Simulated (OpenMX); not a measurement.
## Energy of NaTiO2 along an even scaling of the cell

System: NaTiO2 (4 atoms in the cell).
Method: Kohn-Sham DFT of a periodic cell, PBE, OpenMX 2013 PBE set, no spin polarisation (OpenMX 3.8.5).

The 7 runs differ only in the geometry, by an even scaling of the cell at fixed fractional positions. The structure derives from a Materials Project entry.

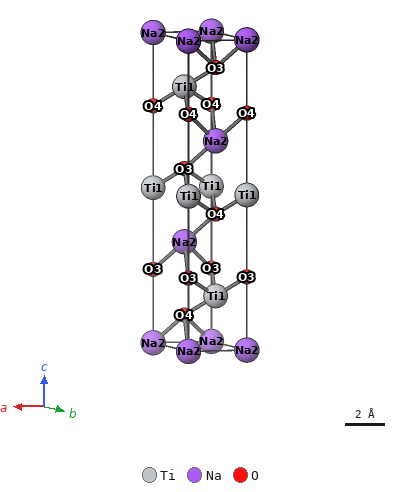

Figure 1. The structure of run 4 (ball-and-stick view of the cell 3 times as large as that of the calculation, set on its symmetry axes, seen at an oblique angle; atoms are numbered from 1 in the order of the input). An atom can appear more than once, as a periodic image.

## Input of run 4
```
System.CurrrentDirectory             ./
System.Name                          NaTiO2
DATA.PATH                            ./DFT_DATA13
level.of.stdout                      1
level.of.fileout                     0
Species.Number                       3
<Definition.of.Atomic.Species
  Ti  Ti7.0-s2p2d1           Ti_PBE13
  Na  Na9.0-s3p2             Na_PBE13
  O   O6.0-s2p2              O_PBE13
Definition.of.Atomic.Species>

Atoms.Number                         4
Atoms.SpeciesAndCoordinates.Unit     FRAC
<Atoms.SpeciesAndCoordinates
    1  Ti    0.5000000000    0.5000000000    0.5000000000   6.000  6.000
    2  Na    0.0000000000    0.0000000000    0.0000000000   4.500  4.500
    3  O     0.2361963900    0.2361963900    0.2361963900   3.000  3.000
    4  O     0.7638036100    0.7638036100    0.7638036100   3.000  3.000
Atoms.SpeciesAndCoordinates>

Atoms.UnitVectors.Unit               Ang
<Atoms.UnitVectors
     1.5065914500    0.8698309792    5.3990454898
    -1.5065914500    0.8698309792    5.3990454898
     0.0000000000   -1.7396619584    5.3990454898
Atoms.UnitVectors>

scf.XcType                           GGA-PBE
scf.SpinPolarization                 off
scf.ElectronicTemperature            580.226
scf.energycutoff                     500.0
scf.maxIter                          100
scf.EigenvalueSolver                 band
scf.Kgrid                            11 11 11
scf.Mixing.Type                      rmm-diisk
scf.Init.Mixing.Weight               0.05
scf.Min.Mixing.Weight                0.001
scf.Max.Mixing.Weight                0.3
scf.Mixing.History                   25
scf.Mixing.StartPulay                8
scf.criterion                        1.0e-8
scf.stress.tensor                    on
MD.Type                              nomd
Band.dispersion                      on
Band.Nkpath                          9
<Band.kpath
   13   0.000000  0.000000  0.000000    0.500000  0.000000  0.000000  G L
    8   0.500000  0.000000  0.000000    0.500000  0.183971 -0.183971  L B1
   14   0.816029  0.500000  0.183971    0.500000  0.500000  0.500000  B Z
    6   0.500000  0.500000  0.500000    0.000000  0.000000  0.000000  Z G
   15   0.000000  0.000000  0.000000    0.341985  0.000000 -0.341985  G X
    7   0.658015  0.341985  0.000000    0.500000  0.500000  0.000000  Q F
    4   0.500000  0.500000  0.000000    0.658015  0.658015  0.183971  F P1
   12   0.658015  0.658015  0.183971    0.500000  0.500000  0.500000  P1 Z
    4   0.500000  0.000000  0.000000    0.816029  0.341985  0.341985  L P
Band.kpath>
```

Command:
```bash
openmx NaTiO2.dat -nt 1 > NaTiO2.std
```

Run 6 has the same physical settings and fractional positions; its lattice vectors (Å) are:
```
   1.526417    0.881277    5.470094
  -1.526417    0.881277    5.470094
   0.000000   -1.762555    5.470094
```

## Results, with one run withheld

| run | volume per atom (Å³) | free energy per atom, from the lowest run given (meV) |
| --- | --- | --- |
| 1 | 9.976 | 50.08 |
| 2 | 10.188 | 29.19 |
| 3 | 10.401 | 14.28 |
| 4 | 10.613 | 4.75 |
| 5 | 10.825 | 0.00 |
| 6 | 11.038 | ? |
| 7 | 11.250 | 3.07 |

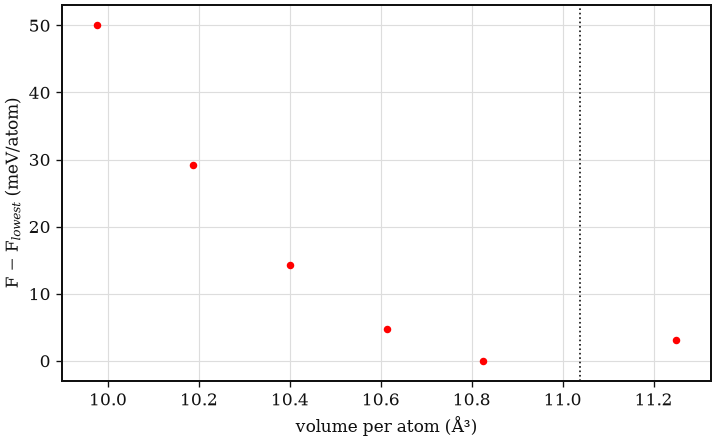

Figure 2. Free energy per atom of the runs given; the dotted line marks run 6.

What should run 6 give?

A cubic polynomial in V^(−2/3) (the Birch–Murnaghan form), fitted to the 6 runs given, misses them by at most 0.02 meV per atom. With x = V^(−2/3) − 0.20817 Å⁻², it reads F = 7.9247 + 3215.5 x + 3.01e+05 x² + 3.9977e+05 x³ (meV per atom). At run 6 it gives −0.40 meV per atom, and the run itself gives −0.43. The fit has its minimum at 10.952 Å³ per atom, where V d²F/dV² gives 157 GPa. Cell shape and fractional positions are held, so this is the stiffness under even scaling; the relaxed bulk modulus wasn't computed.

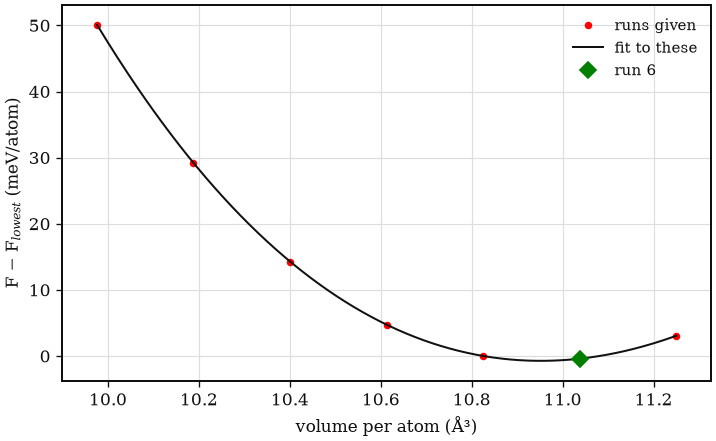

Figure 3. The fit and the withheld run.

## Some lines of the output (run 6)
```
[...]
  Cell_Volume =    297.939752862694 (Bohr^3)
        Total energy (Hartree) at MD = 1
   kloop=0
   kloop=1
   kloop=665
```

Notes: The cell holds an odd number of electrons but the run has no spin polarisation. With a small basis of atomic orbitals these values can differ much from converged plane-wave results.

Wall times with 4 atoms in the input: PBE single point (6 runs), 2.5 to 2.7 min each; PBE band structure, 2.9 min. They ran on one thread of Arm Neoverse V1. Each time covers all that its run computed. The hosts were shared with other jobs, which can slow a run.
